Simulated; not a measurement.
# BaO: ab initio molecular dynamics

Aim: for BaO, follow short trajectories in a supercell.

Computed with an electronic-structure code (DFT PBE, scalar-relativistic, plane waves, PAW, unless a step's input says otherwise).

**1. The system as given**

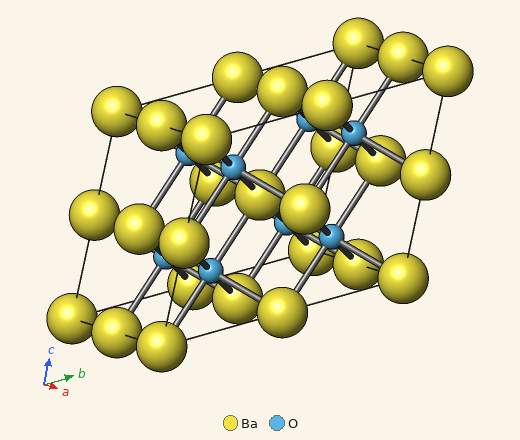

The starting structure, seen slightly off an axis (barium yellow, oxygen blue). Atoms on the faces are drawn again on the opposite ones.

As a file:

```
CELL_PARAMETERS angstrom
0.00000 5.50000 -5.50000
-5.50000 0.00000 -5.50000
-5.50000 5.50000 0.00000
ATOMIC_POSITIONS crystal
Ba 0.50000 0.50000 0.00000
Ba 0.00000 0.50000 0.00000
Ba 0.50000 0.00000 0.00000
Ba 0.00000 0.00000 0.00000
Ba 0.50000 0.50000 0.50000
Ba 0.00000 0.50000 0.50000
Ba 0.50000 0.00000 0.50000
Ba 0.00000 0.00000 0.50000
O 0.75000 0.75000 0.25000
O 0.25000 0.75000 0.25000
O 0.75000 0.25000 0.25000
O 0.25000 0.25000 0.25000
O 0.75000 0.75000 0.75000
O 0.25000 0.75000 0.75000
O 0.75000 0.25000 0.75000
O 0.25000 0.25000 0.75000
```

The cell is taken as given, not relaxed at this level.

**2. Reference: the perfect supercell**

Input file input.yaml:

```yaml
crystal:
  lattice:
    - [0.0, 5.5, -5.5]
    - [-5.5, 0.0, -5.5]
    - [-5.5, 5.5, 0.0]
  atoms:
    - { symbol: Ba, position: [0.5, 0.5, 0.0] }
    - { symbol: Ba, position: [0.0, 0.5, 0.0] }
    - { symbol: Ba, position: [0.5, 0.0, 0.0] }
    - { symbol: Ba, position: [0.0, 0.0, 0.0] }
    - { symbol: Ba, position: [0.5, 0.5, 0.5] }
    - { symbol: Ba, position: [0.0, 0.5, 0.5] }
    - { symbol: Ba, position: [0.5, 0.0, 0.5] }
    - { symbol: Ba, position: [0.0, 0.0, 0.5] }
    - { symbol: O, position: [0.75, 0.75, 0.25] }
    - { symbol: O, position: [0.25, 0.75, 0.25] }
    - { symbol: O, position: [0.75, 0.25, 0.25] }
    - { symbol: O, position: [0.25, 0.25, 0.25] }
    - { symbol: O, position: [0.75, 0.75, 0.75] }
    - { symbol: O, position: [0.25, 0.75, 0.75] }
    - { symbol: O, position: [0.75, 0.25, 0.75] }
    - { symbol: O, position: [0.25, 0.25, 0.75] }
  symmetry: { detect: false }
basis:
  ecutwfc: 420
kpoints:
  mp_grid: { grid: [2, 2, 2], shift: [0.5, 0.5, 0.5] }
hamiltonian:
  xc: pbe
scf:
  occupations: { method: gaussian, width: 0.1 }
output:
  forces: true
  stress: true
  eigenvalues: true
```

On the command line:

```bash
$ dft run input.yaml --threads 4 --pin off --max-ram 5120MiB --backend cpu --events-out ev --progress --plain --runs-dir out
```

What it wrote:

```text
Warning: RAYON_NUM_THREADS=4 ignored (pool sized by the plan → 4); use --threads N
Engine: dft, aarch64-unknown-linux-gnu
Pseudopotentials: kind: paw
Pseudopotential: Ba, paw, valence charge 10, recommended cutoff 420 eV (normal), Ba.paw
Pseudopotential: O, paw, valence charge 6, recommended cutoff 420 eV (normal), O.paw
Functional definition: PBE
  parameter kappa = 0.804
  parameter beta = 0.06672455060314922
  exchange = pbe_x(kappa = kappa, mu = beta*pi^2/3)
  correlation = pbe_c(beta = beta)
Crystal: 16 atoms, lattice volume = 332.750 Å³
Basis set: ecut = 420 eV, 6423 PW (Γ), exchange–correlation on 108×108×108 points (8 copies of the dense FFT grid, shifted against one another)
Bands: 80, of which v1, the nominal top of the filled ones, is band 64 counted from 1 (63 counted from 0)
Symmetry: 1 space group operations
k-points: 4 of 8 (time reversal used)
Non-local potential: Ba, projectors of the file, l = 0: 3, l = 1: 2, l = 2: 2, l = 3: 2
Non-local potential: O, projectors of the file, l = 0: 2, l = 1: 2, l = 2: 1
PAW form: soft (Blöchl's): semilocal exchange-correlation on the pseudo side does not see the compensation charge
PAW one-centre angular grid: Ba, 194 points (default); XC on 64 Gauss nodes
PAW one-centre angular grid: O, 110 points (default); XC on 64 Gauss nodes
Initial density: superposition of atomic densities (neutral atoms: chi_scale 0, normalization atom), corrected by the library's trained network
Initial wavefunctions: pseudopotential atomic-orbital guess
Functional: x = pbe(κ = 0.804, μ = 0.2195149727645171), c = pbe(β = 0.06672455060314922)
SCF iter   1: F=—  HF=-52156.254219 eV  |F-HF|=—  |Δ(HF+E_count)|=         —  Δρ=8.80e-4  dr2=2.74e-3  ethr=1.77e-3  ⟨swp⟩=12.8  Hψ=1940  notcnv=0
preconditioner: auto → Resta (q_TF=auto, 2.327 Å⁻¹)  ε∞=4.2  [insulator: Δε(μ)=2.624 eV  Ē_g=12.058 eV  σ=0.100 eV  W_gap=1.00  n_scr=64 (ndim 8)  ℏωp=21.5 eV  f_vac=0.000  D(μ)=0.00/eV (n_scr^D=0)  ε∞_Penn≈4.2]
SCF iter   2: F=—  HF=-52156.254734 eV  |F-HF|=—  |Δ(HF+E_count)|=   5.15e-4  Δρ=5.34e-4  dr2=3.78e-4  ethr=2.14e-6  ⟨swp⟩=2.0  Hψ=624  notcnv=0
SCF iter   3: F=—  HF=-52156.255226 eV  |F-HF|=—  |Δ(HF+E_count)|=   4.92e-4  Δρ=2.32e-4  dr2=1.07e-4  ethr=2.95e-7  ⟨swp⟩=2.0  Hψ=503  notcnv=0
automatic band count: iteration 3 solves 74 bands in place of 80: the levels show a gap, and the empty bands left out lie too high to hold charge; the band table lists the bands solved (type scf.n_extra_bands for more)
SCF iter   4: F=—  HF=-52156.255579 eV  |F-HF|=—  |Δ(HF+E_count)|=   3.53e-4  Δρ=7.72e-5  dr2=8.46e-6  ethr=8.34e-8  ⟨swp⟩=2.0  Hψ=492  notcnv=0
SCF iter   5: F=—  HF=-52156.255535 eV  |F-HF|=—  |Δ(HF+E_count)|=   4.48e-5  Δρ=2.17e-5  dr2=1.01e-6  ethr=6.61e-9  ⟨swp⟩=2.0  Hψ=531  notcnv=0
SCF iter   6: F=—  HF=-52156.255536 eV  |F-HF|=—  |Δ(HF+E_count)|=   1.71e-6  Δρ=1.10e-5  dr2=3.65e-7  ethr=7.88e-10  ⟨swp⟩=2.0  Hψ=516  notcnv=0
SCF iter   7: F=-52156.255536 eV  HF=-52156.255536 eV  |F-HF|=1.11e-8  |Δ(HF+E_count)|=   1.94e-8  Δρ=2.28e-6  dr2=1.28e-8  ethr=7.81e-11  ⟨swp⟩=7.8  Hψ=1230  notcnv=0
SCF 1 converged in 7 iterations: F = -52156.255536 eV  dr2 = 1.28e-8
SCF converged after 7 iterations
Free energy (F): -52156.255536 eV
Harris-Foulkes:  -52156.255536 eV  (|F-HF|=1.11e-8)
Internal energy: -52156.255536 eV  (E = F + TS)
E sigma→0 (E₀):  -52156.255536 eV
Fermi energy:    9.974381 eV
--- Per-component energies (eV) ---
  E_band       = -83.856722
  E_kinetic    = 2766.063635
  E_local      = -4423.552776  (includes V_loc(G=0)·N_el)
  E_nonlocal   = 840.982826
  E_hartree    = 1581.640536
  E_xc         = -1953.985235
  E_vxc        = -1863.108122  (∫ρ·V_xc dr)
  E_paw        = -43067.943807  (= ΣΔE_a)
  E_vpaw       = -567.545855  (= ΣTr[D̂ρ^β])
  E_aug_tail   = 0.019206  (compensation charges beyond the density's cutoff)
  E_ewald      = -7899.479922
  E_smearing   = -0.000000  (= −TS)
  E_closure    = -0.000000  (closes the sum)
  Σ components = -52156.255536   (vs F -52156.255536, Δ=0.00e0)
--- Forces (eV/Å), atoms counted from 1 ---
  atom   1  Ba     0.00000175     0.00000053    -0.00000382
  atom   2  Ba    -0.00000345    -0.00000350     0.00000070
  atom   3  Ba     0.00000390     0.00000374    -0.00000175
  atom   4  Ba    -0.00000027    -0.00000164     0.00000308
  atom   5  Ba     0.00000059     0.00000219    -0.00000328
  atom   6  Ba    -0.00000337    -0.00000332     0.00000224
  atom   7  Ba     0.00000312     0.00000380    -0.00000026
  atom   8  Ba    -0.00000224    -0.00000068     0.00000323
  atom   9  O     -0.00000135     0.00000097    -0.00000005
  atom  10  O      0.00000403     0.00000022     0.00000073
  atom  11  O      0.00000029    -0.00000379     0.00000111
  atom  12  O     -0.00000052     0.00000098    -0.00000351
  atom  13  O      0.00000104    -0.00000118     0.00000365
  atom  14  O      0.00000001     0.00000390    -0.00000087
  atom  15  O     -0.00000431    -0.00000027    -0.00000075
  atom  16  O      0.00000109    -0.00000072    -0.00000031
  max |Σ_I F_I| component: 1.22e-6 eV/Å
--- Stress (GPa, compression-positive) ---
        3.010487       0.007746      -0.007743
        0.007746       3.010487       0.007749
       -0.007743       0.007749       3.010487
  P = ⅓ Tr σ = 3.0105 GPa (30.105 kbar)
--- Band table (eV) ---
  k-point 0: bands = ["-16.8948", "-16.6941", "-16.6399", "-16.6399", "-16.6399", "-16.5873", "-16.5873", "-16.5873", "-6.9044", "-6.9044", "-6.9044", "-6.8662", "-6.4988", "-6.4988", "-6.4988", "-6.3154", "-2.7974", "-2.7974", "-2.7974", "-1.9792", "-1.9792", "-1.9792", "-1.9664", "-1.9664", "-1.9664", "-1.8170", "-1.8169", "-1.8169", "-1.6745", "-1.6745", "-1.6745", "-1.6243", "-1.6136", "-1.6136", "-1.6136", "-1.5163", "-1.5163", "-1.4507", "-1.4288", "-1.4288", "6.9963", "7.1241", "7.1241", "7.1241", "7.4405", "7.4405", "7.5025", "7.5025", "7.5025", "7.5216", "7.5216", "7.5216", "8.0567", "8.1833", "8.1833", "8.3614", "8.3614", "8.3614", "8.4316", "8.4316", "8.4316", "8.6537", "8.6537", "8.6537", "11.2950", "11.2950", "11.2950", "13.1798", "13.4293", "13.5903", "13.6615", "13.6615", "13.6615", "13.8816"]
  k-point 1: bands = ["-16.8040", "-16.7365", "-16.6764", "-16.6447", "-16.6447", "-16.6059", "-16.5828", "-16.5828", "-6.7794", "-6.7570", "-6.7570", "-6.6957", "-6.6448", "-6.6448", "-6.5981", "-6.5124", "-2.5751", "-2.5751", "-2.3695", "-2.2351", "-2.2351", "-2.0584", "-2.0584", "-2.0564", "-1.9213", "-1.9213", "-1.8274", "-1.8146", "-1.7960", "-1.7586", "-1.6859", "-1.6083", "-1.5920", "-1.5816", "-1.5816", "-1.5378", "-1.5378", "-1.5277", "-1.4596", "-1.4515", "7.2103", "7.3642", "7.3642", "7.3738", "7.3904", "7.4824", "7.5529", "7.5529", "7.6239", "7.6239", "7.6255", "7.7153", "8.1193", "8.1531", "8.1924", "8.2261", "8.2566", "8.2566", "8.3012", "8.3717", "8.3885", "8.3885", "8.5117", "8.5117", "11.7583", "12.6009", "12.6009", "12.6023", "12.9372", "12.9372", "13.1993", "13.5989", "14.1093", "14.3847"]
  k-point 2: bands = ["-16.8040", "-16.7365", "-16.6764", "-16.6447", "-16.6447", "-16.6059", "-16.5828", "-16.5828", "-6.7794", "-6.7570", "-6.7570", "-6.6957", "-6.6448", "-6.6448", "-6.5981", "-6.5124", "-2.5751", "-2.5751", "-2.3695", "-2.2351", "-2.2351", "-2.0584", "-2.0584", "-2.0564", "-1.9213", "-1.9213", "-1.8274", "-1.8146", "-1.7960", "-1.7586", "-1.6859", "-1.6083", "-1.5920", "-1.5816", "-1.5816", "-1.5378", "-1.5378", "-1.5276", "-1.4596", "-1.4515", "7.2103", "7.3642", "7.3642", "7.3738", "7.3904", "7.4824", "7.5529", "7.5529", "7.6239", "7.6239", "7.6255", "7.7153", "8.1193", "8.1531", "8.1924", "8.2261", "8.2566", "8.2566", "8.3012", "8.3717", "8.3885", "8.3885", "8.5117", "8.5117", "11.7583", "12.6009", "12.6009", "12.6023", "12.9372", "12.9372", "13.1993", "13.5989", "14.1093", "14.3847"]
  k-point 3: bands = ["-16.8040", "-16.7365", "-16.6764", "-16.6447", "-16.6447", "-16.6059", "-16.5828", "-16.5828", "-6.7794", "-6.7570", "-6.7570", "-6.6957", "-6.6448", "-6.6448", "-6.5981", "-6.5124", "-2.5751", "-2.5751", "-2.3695", "-2.2351", "-2.2351", "-2.0584", "-2.0584", "-2.0564", "-1.9213", "-1.9213", "-1.8274", "-1.8146", "-1.7960", "-1.7586", "-1.6859", "-1.6083", "-1.5920", "-1.5816", "-1.5816", "-1.5378", "-1.5378", "-1.5277", "-1.4596", "-1.4515", "7.2103", "7.3642", "7.3642", "7.3738", "7.3904", "7.4824", "7.5529", "7.5529", "7.6239", "7.6239", "7.6255", "7.7153", "8.1193", "8.1531", "8.1924", "8.2261", "8.2566", "8.2566", "8.3012", "8.3717", "8.3885", "8.3885", "8.5117", "8.5117", "11.7583", "12.6009", "12.6009", "12.6023", "12.9372", "12.9372", "13.1993", "13.5989", "14.1093", "14.3847"]
```

Wall time 6.1 s (4 threads of Arm Neoverse N1, shared host); peak memory 0.83 GiB.

(Part 1 of 2 ends here.)
